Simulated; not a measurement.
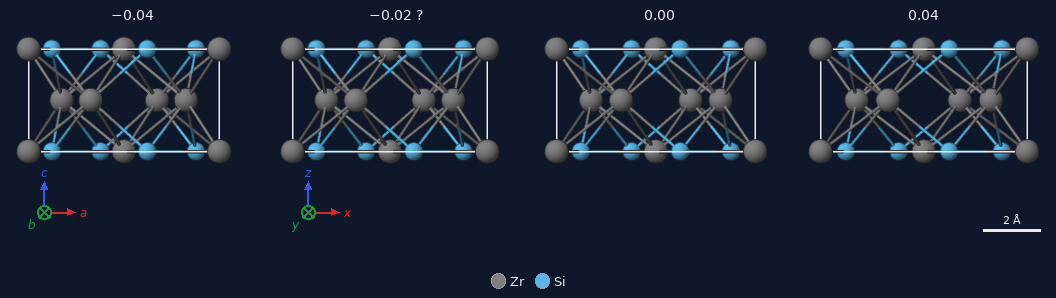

Crystalline Zr$_{3}$Si$_{2}$ (P4/mbm): the cell is strained along x alone, with the atoms kept at their fractional coordinates. x, y and z are the Cartesian axes of the input. A ball-and-stick model of the cell of the calculation, seen along the b axis.

These are results of an electronic-structure code, DFT PBEsol, scalar-relativistic, plane waves, PAW, not measurements. Set-up: plane-wave cutoff 420 eV; k-point mesh 6 × 6 × 12; occupations gaussian; smearing width 0.15 eV; no spin polarisation. Energies (free energies at the smearing named) are counted from the relaxed crystal.

| strain | energy change (meV/atom) |
| --- | --- |
| −0.040 | 29.3 |
| −0.030 | 16.1 |
| −0.020 | ? |
| 0.000 | 0.0 |
| 0.010 | 1.7 |
| 0.030 | 14.4 |
| 0.040 | 24.9 |

### Fill in the missing row.

A straight line between the two neighbours gives 10.7 meV/atom. A cubic through the four nearest rows (−0.040, −0.030, 0.000, 0.010) gives, with Lagrange weights, (−0.3000)(29.3) + (1.0000)(16.1) + (0.5000)(0.0) + (−0.2000)(1.7) = 7.0 meV/atom. The calculation gives 7.0 meV/atom, so the cubic is right to the digits shown and the straight line 3.7 meV/atom too high, as the curve bends upwards here.

The whole profile:

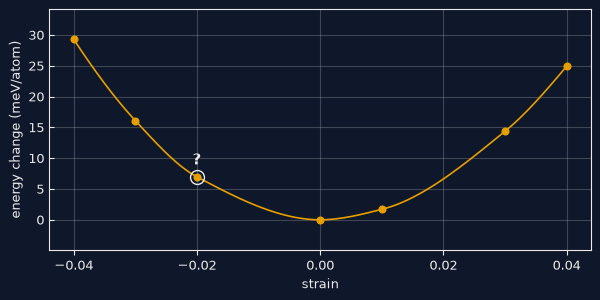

Run times: 7 of the runs behind this (PBEsol single point; inputs of 10 atoms) took 19 to 44 s of wall time each (median 30 s), on 2 threads of Arm Neoverse V2. Launch command: `dft run input.yaml --threads 2 --pin off --max-ram 5120MiB --backend cpu --events-out ev --progress --plain --runs-dir out`. The hosts were shared with other jobs. The program was a development build.
